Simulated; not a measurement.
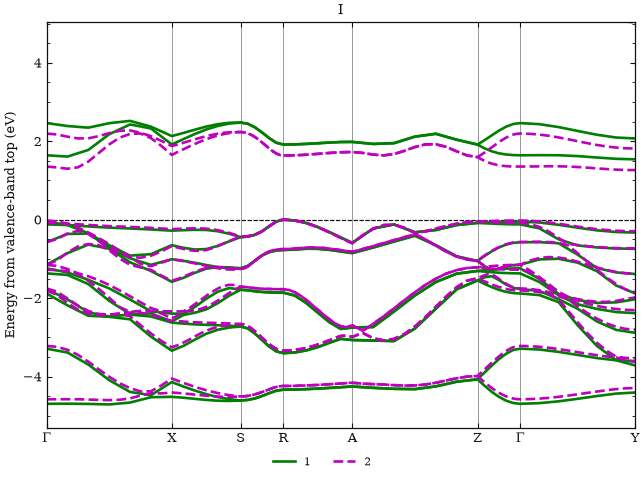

Band structures of I, space group Cmce, 4 atoms in the primitive cell (a = 4.35 Å, b = 4.35 Å, c = 9.79 Å, α = 90.00°, β = 90.00°, γ = 66.76°), by two methods on the same cell. Each is counted from its own valence-band top.

Which curve is which? The methods: r2SCAN (LAPW), PBEsol (unnamed code (PAW made for the crystal)).

Answer. 1 is r2SCAN (LAPW); 2 is PBEsol (unnamed code (PAW made for the crystal)). r2SCAN (LAPW) gives a gap of 1.54 eV along the path and PBEsol (unnamed code (PAW made for the crystal)) gives a gap of 1.26 eV along the path.

Settings. r2SCAN (LAPW): all-electron LAPW, no spin polarisation, no spin-orbit coupling, 7×7×3 k mesh, Fermi-Dirac smearing of 0.05 eV. PBEsol (unnamed code (PAW made for the crystal)): PBEsol, PAW data sets made for the crystal, no spin polarisation, no spin-orbit coupling, 7×7×3 k mesh, Fermi-Dirac smearing of 0.05 eV.

In reduced coordinates of the cell that was run, X is (0.359, −0.359, 0), S is (0, −0.5, 0), R is (0, −0.5, −0.5), A is (0.359, −0.359, −0.5), Z is (0, 0, −0.5) and Y is (−0.5, −0.5, 0). Bands are joined in order of energy. The two runs differ in basis as well. Spin-orbit coupling is left out, which matters for I. LDA, GGA and most meta-GGA functionals understate gaps.

Wall time of the runs with 4 atoms in the input: PBEsol band structure, 13 s on 2 threads of AMD EPYC 7R43 (Zen 3); r2SCAN band structure, 47 s on 2 threads of Arm Neoverse V2. Launch command: `dft run input.yaml --threads 2 --pin off --max-ram 8192MiB --backend cpu --events-out ev --progress --plain --runs-dir out`. Each time covers all that its run computed. The hosts were shared, and the program was a development build.
